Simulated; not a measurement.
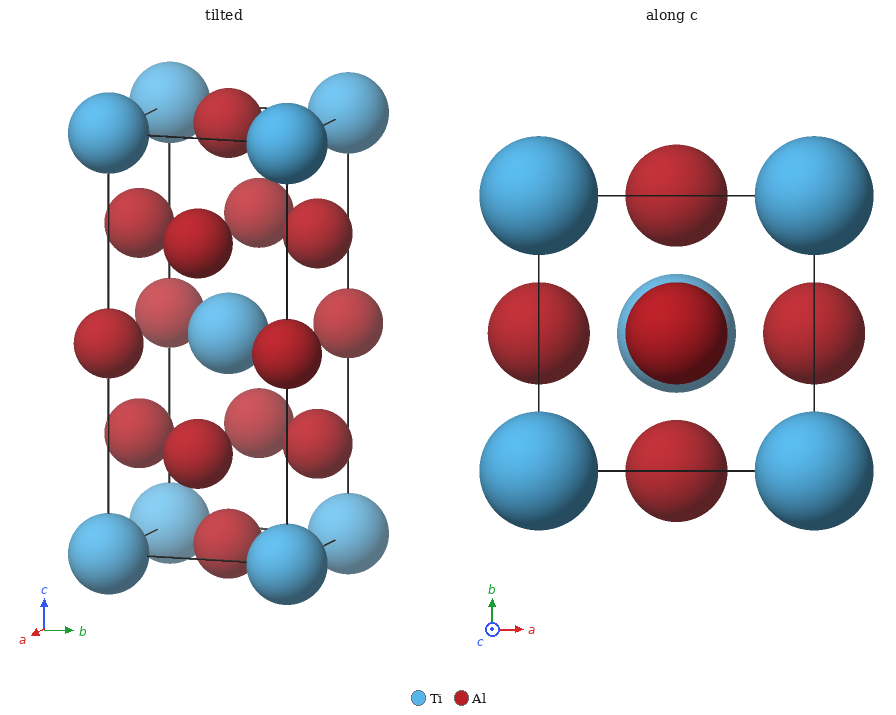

Spheres-only drawing of the structure, looking slightly off an axis and along the c axis. Lines trace the edges of the conventional unit cell.

TiAl3, space group I4/mmm (No. 139), a = 3.85 Å, b = 3.85 Å, c = 8.71 Å, α = 90.00°, β = 90.00°, γ = 90.00°.

The numbers come from DFT PBE, scalar-relativistic, plane waves, PAW, using E_cut = 420 eV, k-point mesh 10×10×4, Gaussian smearing of 0.1 eV, no spin polarisation.

> Classify it as metallic or gapped, with the value.

No gap: in this calculation bands cross the Fermi level.

> How far is the cell from zero pressure?

The computed pressure is -1.0 GPa (stretched: it would shrink). The stress isn't hydrostatic: its largest component is 2.1 GPa in size.

The cell started as a structure listed in the Materials Project. Later steps of the study changed the cell or its atoms. A calculation with the program used it as input.

The PBE single point behind this (8 atoms in its input) took 12 s (wall time) on one thread of Arm Neoverse V2, with a peak memory of 0.53 GiB. The host was shared, and the program was a development build.
